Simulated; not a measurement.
## Nudged elastic band of Ti$_{8}$Si$_{16}$H (part 3 of 3)

Ti$_{8}$Si$_{16}$H (defect cell, 25 atoms in the cell); DFT PBE, scalar-relativistic, plane waves, PAW, no spin polarisation; cutoff 420 eV, 4×4×4 k-mesh, Gaussian smearing of 0.1 eV. The structure derives from an entry of the Crystallography Open Database. It belongs to a series of runs on one base structure; here: climbing-image band for the jump of H by 1.84 A.

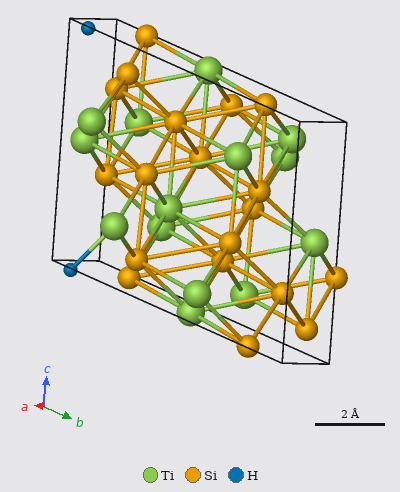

*The input geometry (ball-and-stick view of the cell of the calculation, seen at an oblique angle). An atom can appear more than once, as a periodic image.*

## Results in brief

| quantity | value |
| --- | --- |
| outcome | converged |
| highest image above the start | 0.401 eV |
| highest image above the end | 0.401 eV |
| electrons treated | 161 |
| hardware | 4 threads of Intel Xeon @ 2.50GHz (Skylake/Cascade Lake), 12 GiB of memory available, shared host |
| wall time | 11 min (CPU time 30 min) |
| peak memory | 4.9 GiB |

## Remarks

The order of the saddle point was not checked.
